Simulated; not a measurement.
# Calculations on TiS

Part 1: Relaxation

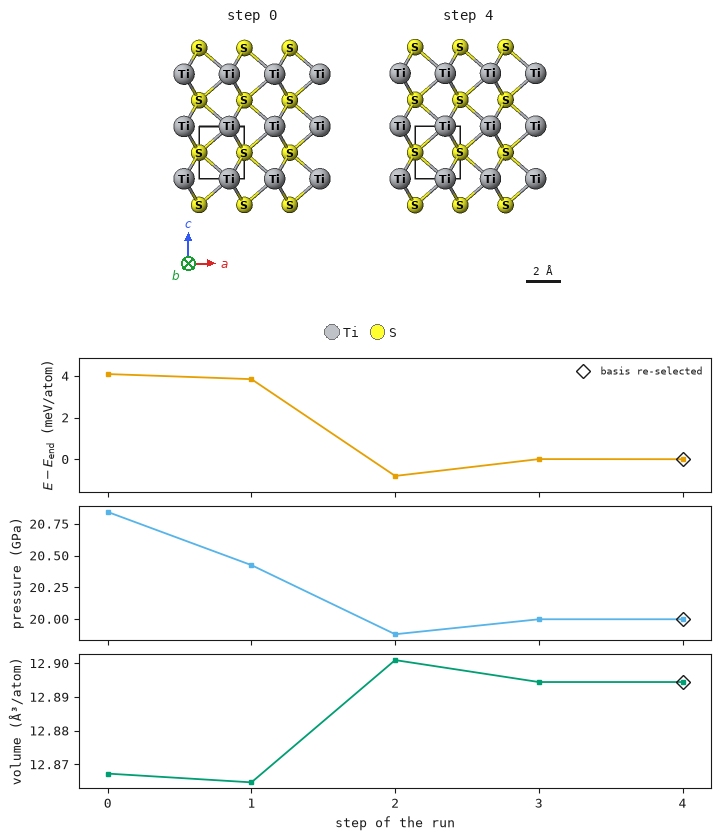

First and last geometry of a relaxation of crystalline TiS (set up in P-6m2), with the history of the run. A ball-and-stick model of the cell of the calculation, repeated 2 × 1 × 2 with one cell outlined, seen along the b axis.

Case: relaxed at 20 GPa.

Computed with DFT PBEsol, scalar-relativistic, plane waves, PAW.

Input
```yaml
crystal:
  lattice:
    - [3.0975420985, 0.0, 0.0]
    - [-1.5487710493, 2.6825501466, 0.0]
    - [0.0, 0.0, 3.0970744475]
  atoms:
    - { symbol: Ti, position: [0.6666666667, 0.3333333333, 0.0] }
    - { symbol: S, position: [0.0, 0.0, 0.5] }
basis:
  ecutwfc: 420
kpoints:
  mp_grid: { grid: [15, 15, 14] }
hamiltonian:
  xc: pbesol
scf:
  occupations: { method: gaussian, width: 0.1 }
output:
  forces: true
  stress: true
  eigenvalues: true
relax:
  adjacent_minimum: "off"
  f_tol: 0.008
  max_steps: 50
  cell: { stress_tol: 0.08, p_target: 20.0 }
```

Did the run converge, and what did it change?

Answer. It converged. The atoms keep their places relative to the cell (all moves are under 0.005 Å). The volume changes by +0.2 %, with a = b 3.098 → 3.090 Å (−0.2 %), c 3.097 → 3.119 Å (+0.7 %). Some distances before and after: Ti1–Ti1 3.097 → 3.119 Å, Ti1–Ti1 (another image) 3.098 → 3.090 Å. The space group stays P-6m2 (No. 187). The energy falls by 4.1 meV per atom in 3 accepted moves (4 points after the start). With the target pressure of 20 GPa, the enthalpy E + pV changes by −0.7 meV per atom. All forces vanish by symmetry, so only the cell relaxes. The pressure goes from 20.84 to 20.00 GPa. The SCF was repeated once at an unchanged geometry on a basis and grid sized afresh for the cell, which shifted the energy by less than 0.05 meV per atom at most.

Part 2: Relaxation

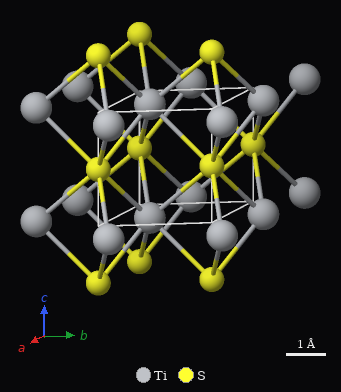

This is the input geometry for a relaxation of solid TiS (set up in P-6m2). A ball-and-stick model of the cell of the calculation, seen slightly off an axis.

Case: relaxed at 40 GPa.

Method: DFT PBEsol, scalar-relativistic, plane waves, PAW.

Input
```yaml
crystal:
  lattice:
    - [3.0101766693, 0.0, 0.0]
    - [-1.5050883347, 2.6068894655, 0.0]
    - [0.0, 0.0, 3.0381031127]
  atoms:
    - { symbol: Ti, position: [0.6666666667, 0.3333333333, 0.0] }
    - { symbol: S, position: [0.0, 0.0, 0.5] }
basis:
  ecutwfc: 420
kpoints:
  mp_grid: { grid: [18, 18, 14] }
hamiltonian:
  xc: pbesol
scf:
  occupations: { method: gaussian, width: 0.1 }
output:
  forces: true
  stress: true
  eigenvalues: true
relax:
  adjacent_minimum: "off"
  f_tol: 0.008
  max_steps: 50
  cell: { stress_tol: 0.08, p_target: 40.0 }
```

Where does the relaxation end?

Answer. The energy falls by 15.3 meV per atom in 3 accepted moves (4 points after the start). With the target pressure of 40 GPa, the enthalpy E + pV changes by −2.3 meV per atom. All forces vanish by symmetry, so only the cell relaxes. Pressure: 42.11 GPa at the start and 40.00 GPa at the end. The SCF was repeated once at an unchanged geometry on a basis and grid sized afresh for the cell, which shifted the energy by less than 0.05 meV per atom at most. The atoms keep their places relative to the cell (all moves are under 0.005 Å). Cell: a = b 3.010 → 2.999 Å (−0.4 %), c 3.038 → 3.075 Å (+1.2 %). Volume +0.4 %. Among the contacts that change: Ti1–Ti1 3.038 → 3.075 Å, Ti1–Ti1 (another image) 3.010 → 2.999 Å, Ti1–S2 2.308 → 2.315 Å. The space group stays P-6m2 (No. 187). The run took of the order of 50 core-seconds on a shared host.

The end point in the same view:

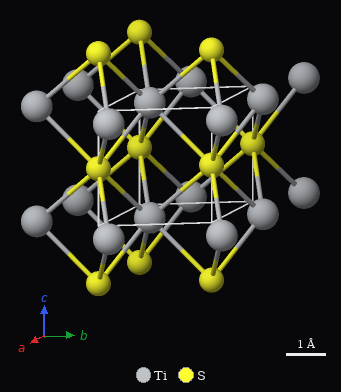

Part 3: Series

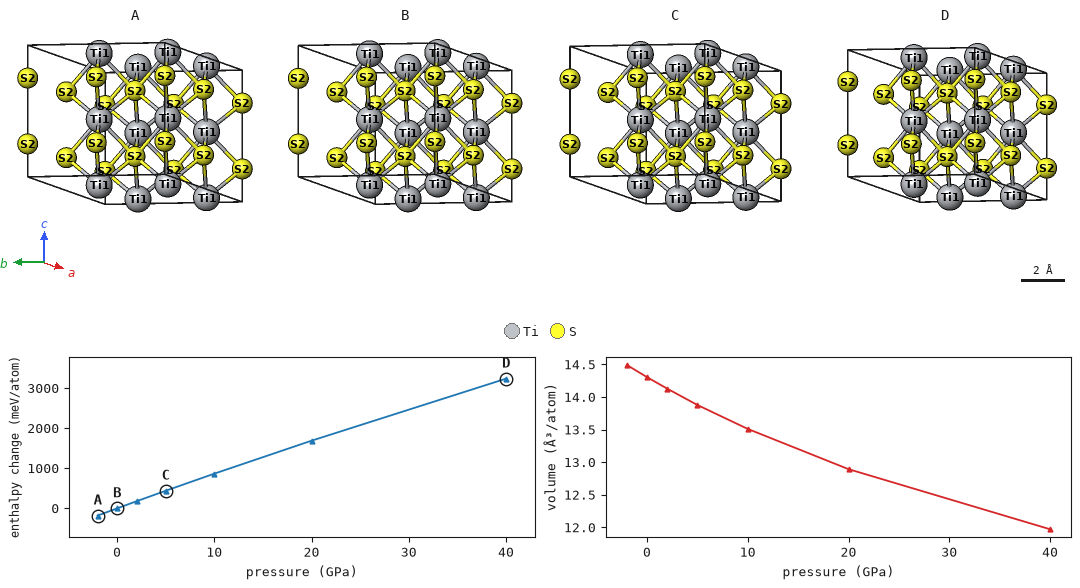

Members of a series of calculations on crystalline TiS (set up in P-6m2), marked on the first curve. A ball-and-stick model of the cell of the calculation, repeated to show the pattern, seen from a free direction.

Computed with an electronic-structure code, DFT PBEsol, scalar-relativistic, plane waves, PAW. Settings: plane-wave cutoff 420 eV; occupations gaussian; smearing width 0.1 eV; no spin polarisation. The k-mesh is chosen for each cell (15×15×14, 18×18×14).

How does the crystal respond to pressure?

The structure is relaxed at several pressures. A (pressure −2.0 GPa): enthalpy change −180 meV/atom, volume 14.49 Å³ per atom. B (pressure 0.0 GPa): enthalpy change 0.0 meV/atom, volume 14.31 Å³ per atom. C (pressure 5.0 GPa): enthalpy change 440 meV/atom, volume 13.88 Å³ per atom. D (pressure 40.0 GPa): enthalpy change 3239 meV/atom, volume 11.97 Å³ per atom. The rest compares A with D. The drawn cell changes as follows: a = b 6.473 → 5.997 Å (−7.4 %), c 6.390 → 6.150 Å (−3.8 %); the volume changes by −17.4 %. Among the bonded contacts that change: S–Ti 2.458 → 2.315 Å.
